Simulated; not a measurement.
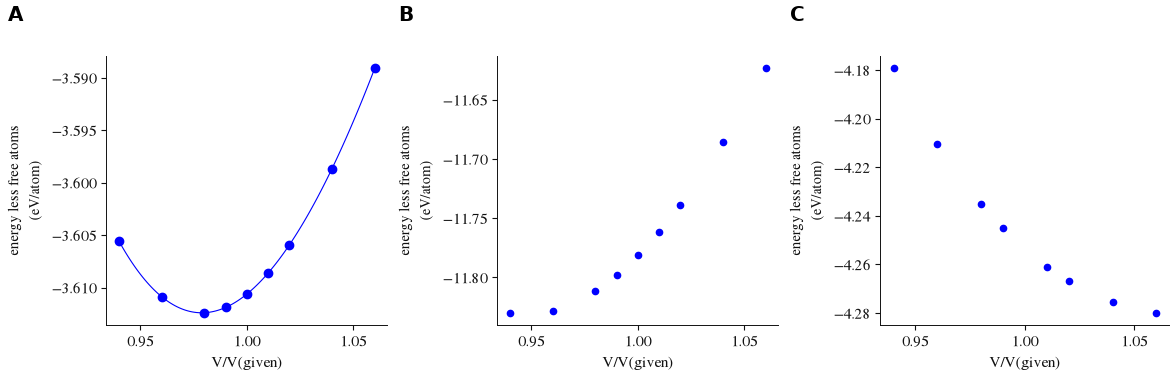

Each panel shows the energy less free atoms against V/V(given) for one of these solids: LiPd, P-6m2 (No. 187), 13.8 Å³/atom; Os, Fm-3m (No. 225), 14.7 Å³/atom; Sb, Fm-3m (No. 225), 24.5 Å³/atom.

Method: periodic Kohn-Sham DFT of a crystal at fixed atoms, scaled to the stated factor times the given cell; pressure positive in compression, energy less spherical unpolarised free atoms. Level: PBEsol.

Match the panels to the solids.

A is LiPd (energy less free atoms from −3.6124 eV/atom to −3.5891 eV/atom, V0 13.46 Å³/atom, B0 94.8 GPa); B is Os (energy less free atoms from −11.8298 eV/atom to −11.6235 eV/atom); C is Sb (energy less free atoms from −4.2799 eV/atom to −4.1793 eV/atom).

For LiPd, limits of the calculation: the atomic fractions, and in a volume scan the shape, are frozen while scaling, which makes layered, chain and framework solids too stiff.

For Os, limits of the calculation: cell far from its zero-pressure volume; no spin-orbit coupling on heavy atoms.

For Sb, limits of the calculation: no spin-orbit coupling on heavy atoms; the volumes run don't bracket the minimum of the energy, so any equilibrium value is extrapolated.

Time and hardware: 26 timed runs behind this took 3.9 to 53 s of wall time each (median 17 s), on one thread of Arm Neoverse V1 or Arm Neoverse V2. Launch command: `dft run input.yaml --threads 1 --pin off --max-ram 3072MiB --backend cpu --events-out ev --progress --plain --runs-dir out`. The hosts were shared with other jobs. The program was a development build.
